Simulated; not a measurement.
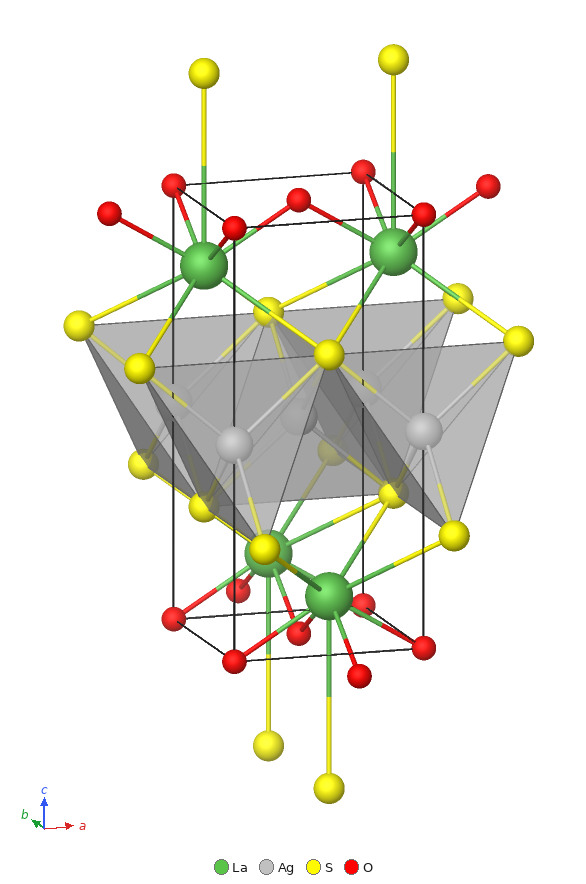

The image is a polyhedral drawing of a crystal, viewed slightly off an axis. The conventional unit cell is drawn as a box. A few atoms beyond the faces are included.

LaAgSO, space group P4/nmm (No. 129), a = 4.068 Å, b = 4.068 Å, c = 9.100 Å, α = 90.00°, β = 90.00°, γ = 90.00°. The structure comes from a structure as deposited in the Crystallography Open Database. Earlier steps of the study may have refined or changed the cell and positions. A calculation with the program used it as input.

This one geometry was computed with an electronic-structure code (DFT, plane waves, PAW) at five levels of theory: PBE with spin-orbit coupling, PBE, PBE0, HSE06 and r2SCAN. It was relaxed beforehand with r2SCAN.

Question: Which level gives the highest pressure at this volume, and what does that say about its equilibrium volume?

Answer: Highest: PBE with spin-orbit coupling (1.0 GPa) and PBE (1.1 GPa), which points to the largest equilibrium volume. Lowest, with the smallest volume: PBE0 (-0.4 GPa), HSE06 (-0.4 GPa) and r2SCAN (0.0 GPa). Levels within 0.5 GPa of each other can't be told apart.

Question: How does the band gap change with the level of theory?

Answer: PBE with spin-orbit coupling: a gap of 1.33 eV, direct; PBE: a gap of 1.35 eV, direct; r2SCAN: a gap of 1.77 eV, direct; HSE06: a gap of 2.38 eV, direct; PBE0: a gap of 3.08 eV, direct.

Question: Collect the results in a table.

Answer:
| level | cutoff (eV) | k-mesh of the run's cell | gap (eV) | pressure (GPa) |
| --- | --- | --- | --- | --- |
| PBE with spin-orbit coupling | 420 | 6×6×4 | 1.33 | 1.0 |
| PBE | 420 | 6×6×4 | 1.35 | 1.1 |
| PBE0 | 420 | 4×4×2 | 3.08 | -0.4 |
| HSE06 | 420 | 4×4×2 | 2.38 | -0.4 |
| r2SCAN | 500 | 6×6×4 | 1.77 | 0.0 |

Gaps are taken on the k-mesh, the band path or extra points of each run.

Run times: 5 timed runs behind this (inputs of 8 atoms) took 11 s to 1.8 min of wall time each (median 23 s), on 2 threads of AMD EPYC 7R13 (Zen 3), plus one NVIDIA H100 GPU for 3 of the runs. Of these: PBE band structure, 11 s on 2 threads; r2SCAN single point, 14 s on 2 threads; HSE06 single point, 98 s on one NVIDIA H100 GPU, with 2 threads; PBE0 single point, 1.8 min on one NVIDIA H100 GPU, with 2 threads. The times give a sense of scale, and aren't a controlled comparison. The hosts were shared with other jobs. The program was a development build.
